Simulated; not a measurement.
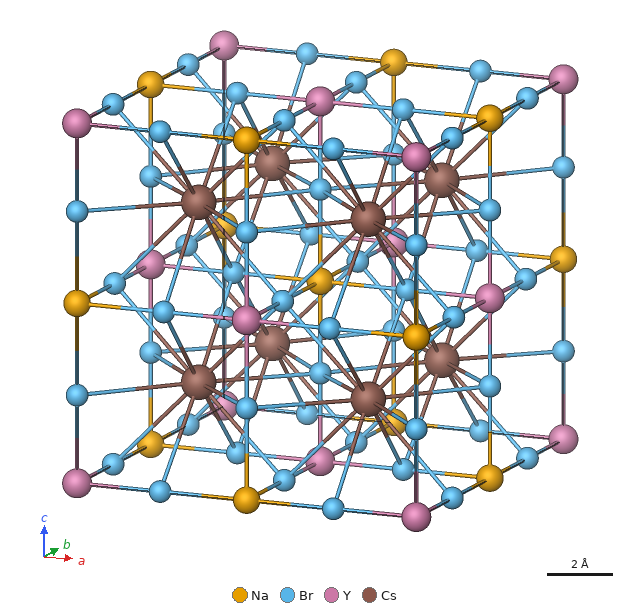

Drawn in the ball-and-stick manner and seen slightly off an axis. The outline marks the conventional unit cell. Cell: a = 11.47 Å, b = 11.47 Å, c = 11.47 Å, α = 90.00°, β = 90.00°, γ = 90.00°.

About the cell: it is a structure as deposited in the Crystallography Open Database, scaled to 104.4 % of the listed volume, and it is unrelaxed. A calculation with the program used it as input.

Q: Caption:

A: Formula: Cs₂NaYBr₆. It belongs to space group Fm-3m (No. 225) and has a face-centred cubic lattice. Type of structure: double perovskite (elpasolite, K₂NaAlF₆ type). Cell content 8 Cs, 4 Na, 4 Y, 24 Br; Z = 4. Na sits among six Br in an octahedral arrangement at about 2.9 Å. Each Br has four Cs, one Na and one Y in a distorted octahedral arrangement (about 4.1 Å to Cs, 2.9 Å to Na, 2.8 Å to Y). The Y atoms are each bonded to six Br in an octahedral arrangement at about 2.8 Å. Cs bonds to twelve Br in a cuboctahedral arrangement at about 4.1 Å. With all bonds counted the structure is a three-dimensional framework. Leaving out the bonds to Cs and Na, what remains is separate YBr6 groups.

Calculation details: DFT, PAW plane waves, r2SCAN; E_cut = 500 eV, k-points about 0.24 Å⁻¹ apart, Fermi-Dirac smearing of 0.015 eV, no spin polarisation.

Q: What is the band gap, if any?

A: An insulator at this level, with a gap of 4.70 eV on the k-mesh.

Q: What net charge does each kind of atom have (Bader)?

A: Cs +0.89 e; Na +0.88 e; Y +2.11 e; Br -0.79 e.

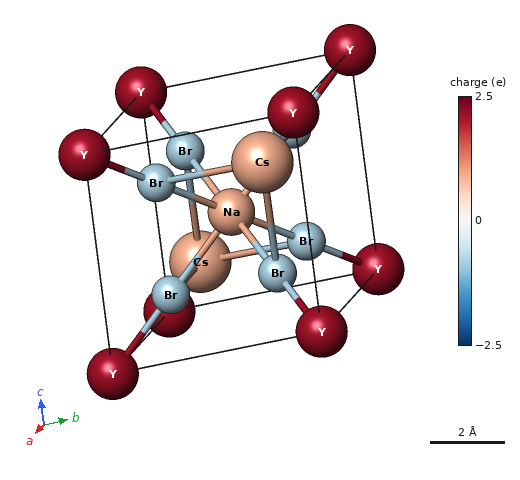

The atoms coloured by those charges. The run's cell of 10 atoms is drawn, so axes and origin can differ from the first picture.

Q: Is this the optimised geometry for these settings?

A: No. The largest force is 0.09 eV/Å, on Br. The pressure is -0.7 GPa, so the cell would contract.

The run behind this (10 atoms in its input) took 2.1 min (wall time) on one thread of Intel Xeon Platinum 8375C (Ice Lake), with a peak memory of 1.7 GiB. Command: `dft run input.yaml --threads 1 --pin off --max-ram 2560MiB --backend cpu --events-out ev --progress --plain --runs-dir out`. The host was shared, so the time is rough. The program was a development build.
